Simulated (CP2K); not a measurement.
Run report: BaAlGeH, single-point calculation

BaAlGeH (P3m1, 4 atoms in the cell), computed with with the settings of its input (CP2K 2026.2).

The structure derives from a Materials Project entry. The geometry comes from this level: r2SCAN. It belongs to a series of runs on one base structure; here: EPS_SCF = 1e-4.

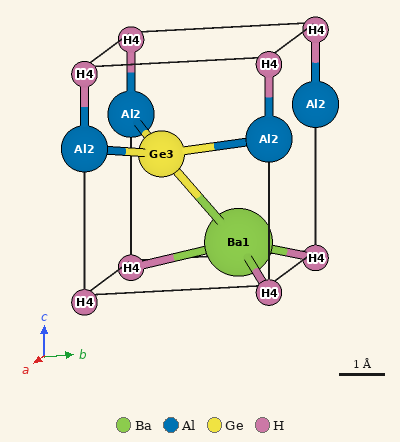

The structure (ball-and-stick view of the cell of the calculation, seen slightly off an axis; atoms are numbered from 1 in the order of the input). An atom can appear more than once, as a periodic image.

### Summary

```csv
quantity,value
outcome,converged
space group (tolerance 0.01 Å),P3m1 (156)
electrons treated,18
free energy,−866.1496 eV
band gap,1.33 eV
pressure,6.57 GPa
largest force (length of the vector),1.615 eV/Å
hardware,"2 threads of Arm Neoverse V1, 24 GiB of memory available, shared host"
wall time,4.5 s (CPU time 7.7 s)
peak memory,0.24 GiB
```

### Remarks

Settings noted for this run: EPS_SCF = 1e-4. The cell is under a pressure of 6.6 GPa at this level, so it is not at its volume of zero pressure.

### Input file
```
&GLOBAL
 PROJECT run
 RUN_TYPE ENERGY_FORCE
 PRINT_LEVEL LOW
&END GLOBAL
&FORCE_EVAL
 METHOD QS
 STRESS_TENSOR ANALYTICAL
 &DFT
  BASIS_SET_FILE_NAME BASIS_MOLOPT
  POTENTIAL_FILE_NAME GTH_POTENTIALS
  &QS
   EXTRAPOLATION USE_GUESS
  &END QS
  &MGRID
   CUTOFF 350
   REL_CUTOFF 50
  &END MGRID
  &XC
   &XC_FUNCTIONAL PBE
   &END XC_FUNCTIONAL
  &END XC
  &KPOINTS
   SCHEME MONKHORST-PACK 5 5 5
   SYMMETRY F
   FULL_GRID F
  &END KPOINTS
  &SCF
   ADDED_MOS 10
   EPS_SCF 1e-4
   MAX_SCF 80
   &DIAGONALIZATION
   &END DIAGONALIZATION
   &MIXING
    METHOD BROYDEN_MIXING
    ALPHA 0.3
   &END MIXING
   &SMEAR
    METHOD FERMI_DIRAC
    ELECTRONIC_TEMPERATURE [K] 232
   &END SMEAR
   &PRINT
    &ITERATION_INFO
    &END ITERATION_INFO
   &END PRINT
  &END SCF
  &PRINT
   &BAND_STRUCTURE
    FILE_NAME bands.bs
    ADDED_MOS 6
    &KPOINT_SET
     UNITS B_VECTOR
     SPECIAL_POINT 0.00000000 0.00000000 0.00000000
     NPOINTS 0
    &END KPOINT_SET
    &KPOINT_SET
     UNITS B_VECTOR
     SPECIAL_POINT 0.50000000 0.00000000 0.00000000
     NPOINTS 0
    &END KPOINT_SET
    &KPOINT_SET
     UNITS B_VECTOR
     SPECIAL_POINT 0.33333333 0.33333333 0.00000000
     NPOINTS 0
    &END KPOINT_SET
    &KPOINT_SET
     UNITS B_VECTOR
     SPECIAL_POINT 0.00000000 0.00000000 0.50000000
     NPOINTS 0
    &END KPOINT_SET
    &KPOINT_SET
     UNITS B_VECTOR
     SPECIAL_POINT 0.50000000 0.00000000 0.50000000
     NPOINTS 0
    &END KPOINT_SET
    &KPOINT_SET
     UNITS B_VECTOR
     SPECIAL_POINT 0.33333333 0.33333333 0.50000000
     NPOINTS 0
    &END KPOINT_SET
    &KPOINT_SET
     UNITS B_VECTOR
     SPECIAL_POINT -0.03385400 0.01562500 -0.50000000
     NPOINTS 0
    &END KPOINT_SET
    &KPOINT_SET
     UNITS B_VECTOR
     SPECIAL_POINT 0.00000000 0.45312500 -0.14583300
     NPOINTS 0
    &END KPOINT_SET
    &KPOINT_SET
     UNITS B_VECTOR
     SPECIAL_POINT 0.00000000 0.41666667 -0.16666667
     NPOINTS 0
    &END KPOINT_SET
   &END BAND_STRUCTURE
  &END PRINT
 &END DFT
 &SUBSYS
  &CELL
   A 4.34648552 0.00000000 0.00000000
   B -2.17324276 3.76416687 0.00000000
   C -0.00000000 -0.00000000 5.26032648
  &END CELL
  &COORD
   SCALED
   Ba 0.33333333 0.66666667 0.10176215
   Al -0.00000000 -0.00000000 0.64147901
   Ge 0.66666667 0.33333333 0.55428425
   H -0.00000000 0.00000000 0.96847559
  &END COORD
  &KIND Ba
   BASIS_SET SZV-MOLOPT-SR-GTH
   POTENTIAL GTH-PBE
  &END KIND
  &KIND Al
   BASIS_SET SZV-MOLOPT-SR-GTH
   POTENTIAL GTH-PBE
  &END KIND
  &KIND Ge
   BASIS_SET SZV-MOLOPT-SR-GTH
   POTENTIAL GTH-PBE
  &END KIND
  &KIND H
   BASIS_SET SZV-MOLOPT-SR-GTH
   POTENTIAL GTH-PBE
  &END KIND
 &END SUBSYS
 &PRINT
  &STRESS_TENSOR
  &END STRESS_TENSOR
  &FORCES
  &END FORCES
 &END PRINT
&END FORCE_EVAL
```

Launch command:
```bash
cp2k.psmp -i run.inp
```

### The program's output
```
cydgep

 CP2K| version string:                                       CP2K version 2026.2
 CP2K|            -lib tblite libvori libbqb
 CP2K| Input file name                                                   run.inp

 GLOBAL| Force Environment number                                              1
 GLOBAL| Cholesky decomposition library                                ScaLAPACK
 GLOBAL| Direct generalized diagonalization requested                          F
 GLOBAL| Matrix multiplication library                                 ScaLAPACK

 GENERATE|  Preliminary Number of Bonds generated:                             0
 GENERATE|  Achieved consistency in connectivity generation.

 *******************************************************************************
 *******************************************************************************
 **                                                                           **
 **     #####                         ##              ##                      **
 **    ##   ##            ##          ##              ##                      **
 **   ##     ##                       ##            ######                    **
 **   ##     ##  ##   ##  ##   #####  ##  ##   ####   ##    #####    #####    **
 **   ##     ##  ##   ##  ##  ##      ## ##   ##      ##   ##   ##  ##   ##   **
 **   ##  ## ##  ##   ##  ##  ##      ####     ###    ##   ######   ######    **
 **    ##  ###   ##   ##  ##  ##      ## ##      ##   ##   ##       ##        **
 **     #######   #####   ##   #####  ##  ##  ####    ##    #####   ##        **
 **           ##                                                    ##        **
 **                                                                           **
 **                                                ... make the atoms dance   **
 **                                                                           **
 **                      J. Chem. Phys. 152, 194103 (2020)                    **
 **                                                                           **
 *******************************************************************************

 *** available. The full set of unoccupied MOs will be used. Use           ***
 *** 'ADDED_MOS -1' to always use all available MOs and to get rid of this ***
 *** warning.                                                              ***

 TOTAL NUMBERS AND MAXIMUM NUMBERS

  Total number of            - Atomic kinds:                                   4
                             - Atoms:                                          4
                             - Shell sets:                                     4
                             - Shells:                                         8
                             - Primitive Cartesian functions:                 19
                             - Cartesian basis functions:                     14
                             - Spherical basis functions:                     14

  Maximum angular momentum of- Orbital basis functions:                        1
                             - Local part of the GTH pseudopotential:          2
                             - Non-local part of the GTH pseudopotential:      4

 SCF PARAMETERS         Density guess:                                    ATOMIC
                        --------------------------------------------------------
                        max_scf:                                              80
                        max_scf_history:                                       0
                        max_diis:                                              4
                        --------------------------------------------------------
                        eps_scf:                                        1.00E-04
                        eps_scf_history:                                0.00E+00
                        eps_diis:                                       1.00E-01
                        eps_eigval:                                     1.00E-05
                        --------------------------------------------------------
                        level_shift [a.u.]:                             0.000000
                        added MOs                                         5    0
                        --------------------------------------------------------
                        Mixing method:                            BROYDEN_MIXING
                                                charge density mixing in g-space
                        --------------------------------------------------------
                        Smear method:                                FERMI_DIRAC
                        Electronic temperature [K]:                        232.0
                        Electronic temperature [a.u.]:                  7.35E-04
                        Accuracy threshold:                             1.00E-10
                        --------------------------------------------------------
                        No outer SCF

 Extrapolation method: initial_guess

 Number of electrons:                                                         18
 Number of occupied orbitals:                                                  9
 Number of molecular orbitals:                                                14

 Number of orbital functions:                                                 14
 Number of independent orbital functions:                                     14

 SCF WAVEFUNCTION OPTIMIZATION

  ------------------------------------------------------------------------------
     1 NoMix/Diag. 0.30E+00    0.3     1.12771985       -32.0140648311 -3.20E+01
     2 Broy./Diag. 0.30E+00    0.4     0.07087519       -31.8738476190  1.40E-01
     3 Broy./Diag. 0.30E+00    0.4     0.18407546       -31.8515241219  2.23E-02
     4 Broy./Diag. 0.30E+00    0.4     0.02163497       -31.8414366170  1.01E-02
     5 Broy./Diag. 0.30E+00    0.4     0.00645009       -31.8317629193  9.67E-03
     6 Broy./Diag. 0.30E+00    0.4     0.00383988       -31.8312233712  5.40E-04
     7 Broy./Diag. 0.30E+00    0.4     0.00019536       -31.8308430142  3.80E-04
     8 Broy./Diag. 0.30E+00    0.4     0.00020613       -31.8305231577  3.20E-04
     9 Broy./Diag. 0.30E+00    0.4     0.00005327       -31.8304130786  1.10E-04

  *** SCF run converged in     9 steps ***

  Electronic density on regular grids:        -17.9999999972        0.0000000028
  Core density on regular grids:               17.9999999965       -0.0000000035
  Total charge density on r-space grids:       -0.0000000008
  Total charge density g-space grids:          -0.0000000008

  Overlap energy of the core charge distribution:               0.00000000008984
  Self energy of the core charge distribution:                -67.65051024947634
  Core Hamiltonian energy:                                     14.79327376206568
  Hartree energy:                                              27.26096383804346
  Exchange-correlation energy:                                 -6.23414042931078
  Electronic entropic energy:                                  -0.00000000000000
  Fermi energy:                                                 0.35226718932657

  Total energy:                                               -31.83041307858814
  Total energy (extrapolated to T->0):                        -31.83041307858814

 KPOINTS| Band Structure Calculation
 KPOINTS| Number of k-point sets                                               9
 KPOINTS| Number of added MOs/bands                                            6
 KPOINTS| Number of k-points in set    1                                       1
 KPOINTS| In units of b-vector [2pi/Bohr]
 KPOINTS| Special point     1 not specifi     0.000000     0.000000     0.000000
 KPOINTS| Time for k-point line                                            0.002
 KPOINTS| Number of k-points in set    2                                       1
 KPOINTS| In units of b-vector [2pi/Bohr]
 KPOINTS| Special point     1 not specifi     0.500000     0.000000     0.000000
 KPOINTS| Time for k-point line                                            0.002
 KPOINTS| Number of k-points in set    3                                       1
 KPOINTS| In units of b-vector [2pi/Bohr]
 KPOINTS| Special point     1 not specifi     0.333333     0.333333     0.000000
 KPOINTS| Time for k-point line                                            0.002
 KPOINTS| Number of k-points in set    4                                       1
 KPOINTS| In units of b-vector [2pi/Bohr]
 KPOINTS| Special point     1 not specifi     0.000000     0.000000     0.500000
 KPOINTS| Time for k-point line                                            0.002
 KPOINTS| Number of k-points in set    5                                       1
 KPOINTS| In units of b-vector [2pi/Bohr]
 KPOINTS| Special point     1 not specifi     0.500000     0.000000     0.500000
 KPOINTS| Time for k-point line                                            0.002
 KPOINTS| Number of k-points in set    6                                       1
 KPOINTS| In units of b-vector [2pi/Bohr]
 KPOINTS| Special point     1 not specifi     0.333333     0.333333     0.500000
 KPOINTS| Time for k-point line                                            0.002
 KPOINTS| Number of k-points in set    7                                       1
 KPOINTS| In units of b-vector [2pi/Bohr]
 KPOINTS| Special point     1 not specifi    -0.033854     0.015625    -0.500000
 KPOINTS| Time for k-point line                                            0.002
 KPOINTS| Number of k-points in set    8                                       1
 KPOINTS| In units of b-vector [2pi/Bohr]
 KPOINTS| Special point     1 not specifi     0.000000     0.453125    -0.145833
 KPOINTS| Time for k-point line                                            0.002
 KPOINTS| Number of k-points in set    9                                       1
 KPOINTS| In units of b-vector [2pi/Bohr]
 KPOINTS| Special point     1 not specifi     0.000000     0.416667    -0.166667
 KPOINTS| Time for k-point line                                            0.002

 ENERGY| Total FORCE_EVAL ( QS ) energy [hartree]            -31.830411058427028

 FORCES| Atomic forces [hartree/bohr]
 FORCES|   Atom     x               y               z               |f|
 FORCES|      1  4.58166549E-09 -3.19323879E-07  6.49243579E-03   6.49243580E-03
 FORCES|      2  3.43263649E-09  1.60500474E-08  3.14052430E-02   3.14052430E-02
 FORCES|      3 -5.36112080E-09  3.08578464E-07 -1.68636827E-02   1.68636827E-02
 FORCES|      4 -2.70444074E-09 -5.28075864E-09 -2.10467661E-02   2.10467661E-02
 FORCES| Sum    -5.12595530E-11  2.38744701E-11 -1.27700759E-05
 FORCES| Total atomic force                                       1.27700759E-05

 STRESS| Analytical stress tensor [bar]
 STRESS|                        x                   y                   z
 STRESS|      x        7.87433567971E+04  -5.13062775082E-03   3.62213581187E-03
 STRESS|      y       -5.13062775082E-03   7.87426130344E+04  -9.61980498255E-01
 STRESS|      z        3.62213581187E-03  -9.61980498255E-01   3.96488386031E+04
 STRESS| 1/3 Trace                                             6.57116028115E+04
 STRESS| Determinant                                           2.45840945481E+14

 STRESS| Eigenvectors and eigenvalues of the analytical stress tensor [bar]
 STRESS|                        1                   2                   3
 STRESS| Eigenvalues   3.96488385794E+04   7.87426130227E+04   7.87433568325E+04
 STRESS|      x          -0.000000092648      0.006897713291      0.999976210493
 STRESS|      y           0.000024607000      0.999976210190     -0.006897713287
 STRESS|      z           0.999999999697     -0.000024605775      0.000000262377
```

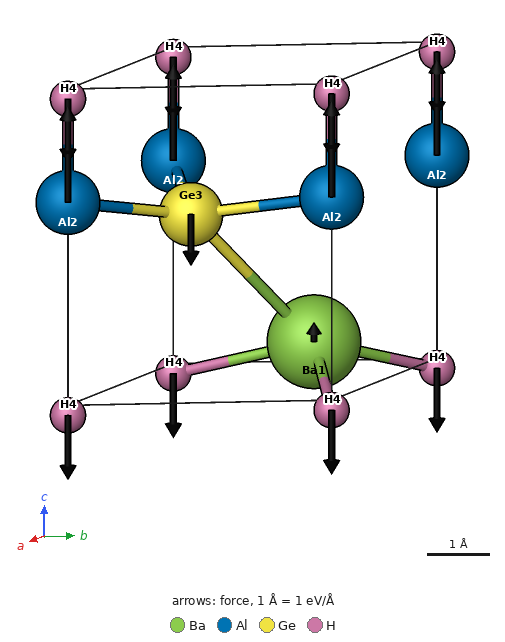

Forces on the atoms as black arrows (ball-and-stick view of the cell of the calculation, seen slightly off an axis; atoms are numbered from 1 in the order of the input). The largest act on Al2 (1.61 eV/Å); H4 (1.08 eV/Å); Ge3 (0.87 eV/Å). The geometry is not a stationary point of this energy.
